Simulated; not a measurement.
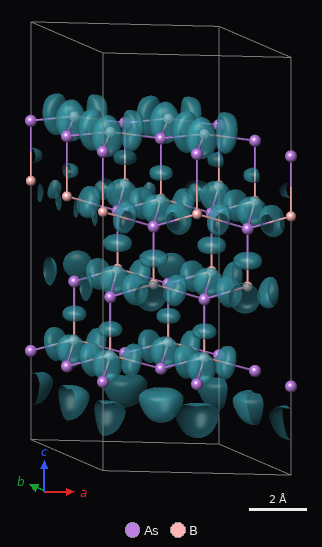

Figure. BAs (slab). Isosurface of the ELF at 0.75 (cyan), seen slightly off an axis. Only the valence region is drawn (cores and ρ < 0.01 e/Å³ removed). Sticks mark near contacts.

The calculation used DFT PBEsol, scalar-relativistic, plane waves, PAW.

In a PAW calculation such maps are meaningful between the atoms, not at the nuclei.

The calculation's input:

```
crystal:
  lattice:
    - [3.3713973096, 0.0, 0.0]
    - [-1.6856986548, 2.9197157163, 0.0]
    - [0.0, 0.0, 23.9463867227]
  atoms:
    - { symbol: As, position: [0.0, 0.0, 0.3131996525] }
    - { symbol: B, position: [0.3333333333, 0.6666666667, 0.3419381675] }
    - { symbol: As, position: [0.3333333333, 0.6666666667, 0.4281537125] }
    - { symbol: B, position: [0.6666666667, 0.3333333333, 0.4568922275] }
    - { symbol: As, position: [0.6666666667, 0.3333333333, 0.5431077725] }
    - { symbol: B, position: [0.0, 0.0, 0.5718462875] }
    - { symbol: As, position: [0.0, 0.0, 0.6580618325] }
    - { symbol: B, position: [0.3333333333, 0.6666666667, 0.6868003475] }
basis:
  ecutwfc: 420
kpoints:
  mp_grid: { grid: [9, 9, 1] }
hamiltonian:
  xc: pbesol
scf:
  occupations: { method: gaussian, width: 0.05 }
output:
  forces: true
  eigenvalues: true
  write_density: true
  write_potential: true
  elf: true
  volumetric_format: npy
relax:
  adjacent_minimum: "off"
  f_tol: 0.02
  max_steps: 60
efield:
  axis: 3
  dipole_correction: true
  ramp_width: 0.04
```

Launched as:

```sh
dft run input.yaml --threads 1 --pin off --max-ram 2560MiB --backend cpu --events-out ev --progress --plain --runs-dir out
```

The fields are those of the relaxed geometry.

Where are the electrons localised?

At this value the surface marks out 15 regions between bonded As–B atoms and one lobe on As, pointing away from the bonds (lone pairs), counted in one cell of 8 atoms. Counts are for one cell; the picture repeats the cell along the surface.

Values along some short contacts:
B–As (1.98 Å): the ELF peaks at about 0.90 between the atoms. B–As (2.04 Å): the ELF peaks at about 0.90 between the atoms.

Run time: the PBEsol relaxation behind this (8 atoms in its input) needed 2.4 min of wall time on one thread of Intel Xeon at 2.7 GHz, with a peak memory of 0.48 GiB. The host was shared with other jobs. The program was a development build.
